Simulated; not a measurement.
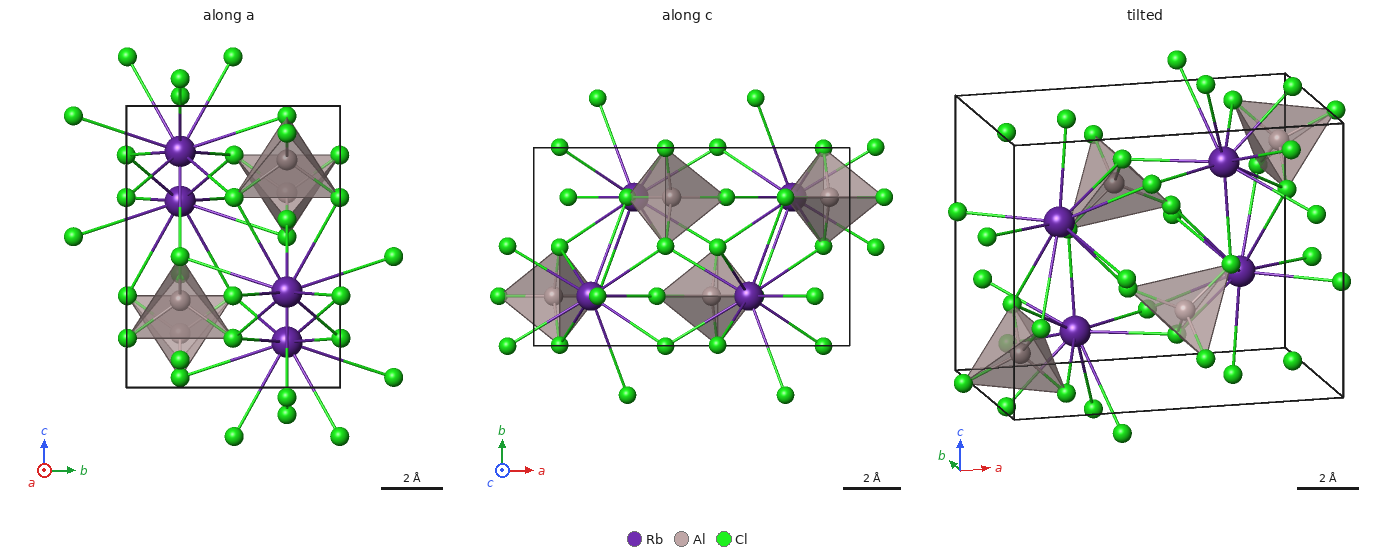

Polyhedral representation of a periodic structure, projected along the a axis, along the c axis and slightly off an axis. Lines trace the edges of the conventional unit cell. Some neighbours outside the box are added. Cell: a = 11.238 Å, b = 7.039 Å, c = 9.278 Å, α = 90.00°, β = 90.00°, γ = 90.00°.

Characterise what is shown.

The material is RbAlCl4. The lattice is primitive orthorhombic and the space group Pnma (No. 62). There are 24 atoms in the cell: 4 Rb, 4 Al, 16 Cl. The polyhedra are AlCl4 tetrahedra; they share no atoms with one another. Each Rb atom is coordinated by ten Cl at about 3.4 to 3.9 Å. The coordination shell of Al holds four Cl in a tetrahedral arrangement at about 2.1 Å. Cl takes three kinds of site: 4c with one Rb and one Al in a bent arrangement (about 3.4 Å to Rb, 2.1 Å to Al); 4c with three Rb and one Al (about 3.5 to 3.9 Å to Rb, 2.1 Å to Al); 8d with three Rb and one Al in a distorted tetrahedral arrangement (about 3.5 to 3.7 Å to Rb, 2.1 Å to Al). With all bonds counted the structure is a three-dimensional framework. Leaving out the bonds to Rb, what remains is separate AlCl4 groups.

Origin of the cell: a structure listed in the Materials Project. Earlier steps of the study may have refined or changed the cell and positions. The program was used for an electronic-structure calculation on it.

Run time: the run behind this (24 atoms in its input) needed 3.5 min of wall time on one thread of Arm Neoverse V1. The command was `dft run input.yaml --threads 1 --pin off --max-ram 2560MiB --backend cpu --events-out ev --progress --plain --runs-dir out`. The host was shared, and the program was a development build.
